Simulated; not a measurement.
**MgGeP2: density, localisation and related maps**

```xyz
16
Lattice="2.9726 -2.9726 5.4835 2.9726 -2.9726 -5.4835 5.9452 5.9452 0.0000" Properties=species:S:1:pos:R:3 pbc="T T T"
Mg    3.3565   -2.5265   -0.2914
Mg    5.7429   -0.2683    5.3280
Mg    2.8198   -0.3202    2.4725
Mg    8.9272   -0.0831    2.5251
Ge   11.7252    0.1331   -0.0022
Ge    6.0883   -0.2281   -0.1636
Ge    3.1160    0.2696   -2.4388
Ge    8.8747   -0.1139   -2.5836
P     4.8153   -1.4088    1.3439
P     7.2757    0.9940   -3.8814
P     3.8554   -1.1886   -4.2210
P     7.3554    1.5903    1.4963
P     4.7834    1.3654   -1.3155
P    10.2882    1.3296   -1.4586
P     1.5739   -1.0038   -1.2510
P     7.4007   -1.6432   -1.6403
```

Space group P1; a cell that goes back to a database of computed crystals (as listed there, or changed since), not necessarily the ambient phase; not relaxed (largest force 1.6 eV/Å); computed pressure about −4 GPa in this cell.

Computed with DFT PBEsol, scalar-relativistic, plane waves, PAW.

The density is the valence pseudo-density of a PAW calculation; it isn't the true density close to the nuclei.

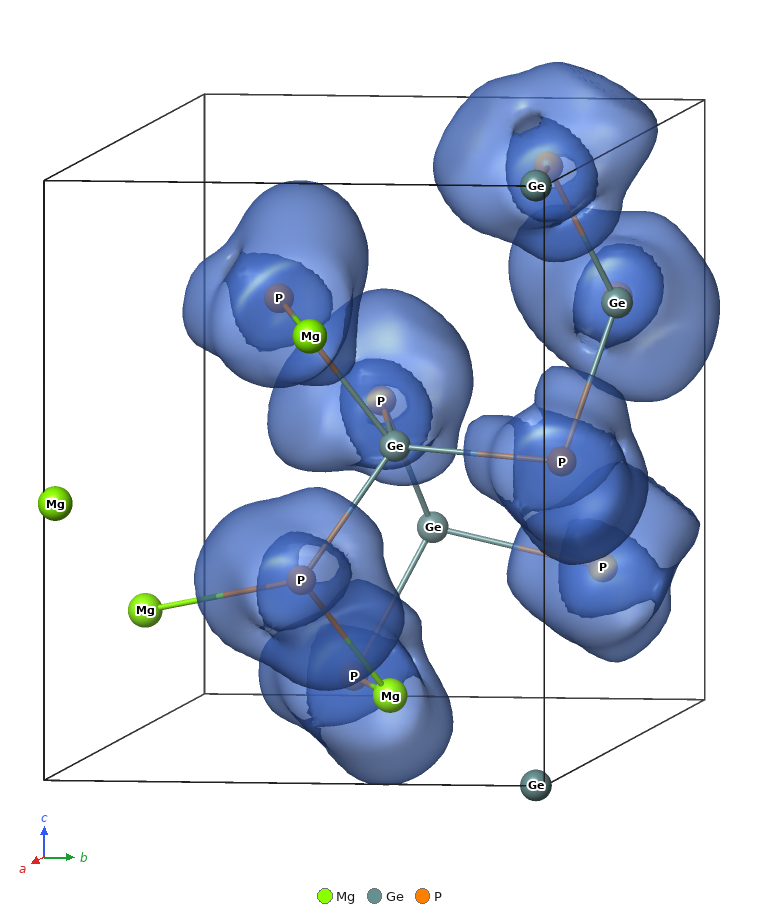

Figure 1. Isosurface of the ELF at 0.7 (blue), seen slightly off an axis. Core shells and regions of very low density are left out. Sticks mark near contacts.

Q: Where are the electrons localised?

A: The ELF exceeds this value in eight regions on P in which the atom's valence shell and bonds are merged, counted in one cell of 16 atoms. Any copies at cell faces, edges or corners count once. Along the contacts the grid gives the following. Ge–P (2.29 Å): the ELF peaks at about 0.85 in the valence shell of P, 0.9 Å from its nucleus, and is about 0.75 at the midpoint. Mg–P (2.46 Å): the ELF peaks at about 0.95 in the valence shell of P, 1.0 Å from its nucleus, and is about 0.85 at the midpoint.

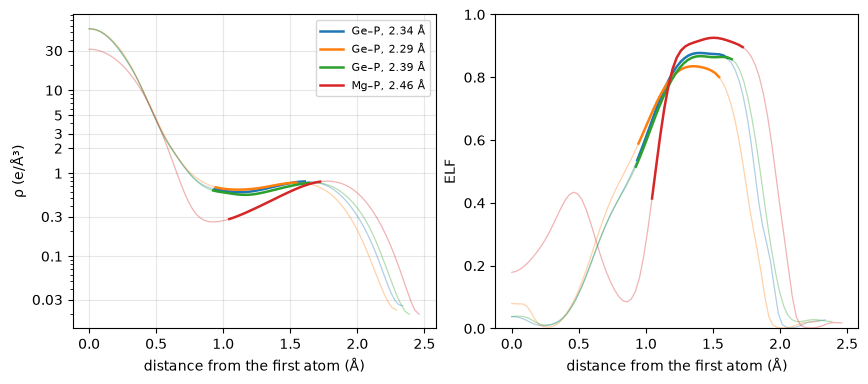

Figure 2. Valence electron density and ELF along straight lines between neighbouring atoms. Thin, pale parts lie inside the atomic spheres.

Q: What can be read from the curves?

A: Ge–P (2.34 Å): the density is about 0.59 e/Å³ at the midpoint; the ELF peaks at about 0.90 in the valence shell of P, 0.9 Å from its nucleus, and is about 0.80 at the midpoint.
Ge–P (2.29 Å): ρ at the midpoint is about 0.64 e/Å³; the ELF peaks at about 0.85 in the valence shell of P, 0.9 Å from its nucleus, and is about 0.75 at the midpoint.
Ge–P (2.39 Å): ρ at the midpoint is about 0.55 e/Å³; the ELF peaks at about 0.85 in the valence shell of P, 1.0 Å from its nucleus, and is about 0.80 at the midpoint.
Mg–P (2.46 Å): the density is about 0.37 e/Å³ at the midpoint; the ELF peaks at about 0.95 in the valence shell of P, 1.0 Å from its nucleus, and is about 0.85 at the midpoint.

Q: Metal or insulator at this level of theory?

A: It is gapped, with a Kohn–Sham gap of 0.35 eV at the computed k-points (the band edges may lie off the mesh, which would make the gap smaller).

Cost: the PBEsol single point behind this (16 atoms in its input) took 34 s on 4 threads (processor not recorded). Launch command: `dft run input.yaml --threads 4 --pin off --max-ram 5120MiB --backend cpu --events-out ev --progress --plain --runs-dir out`. The program was a development build.
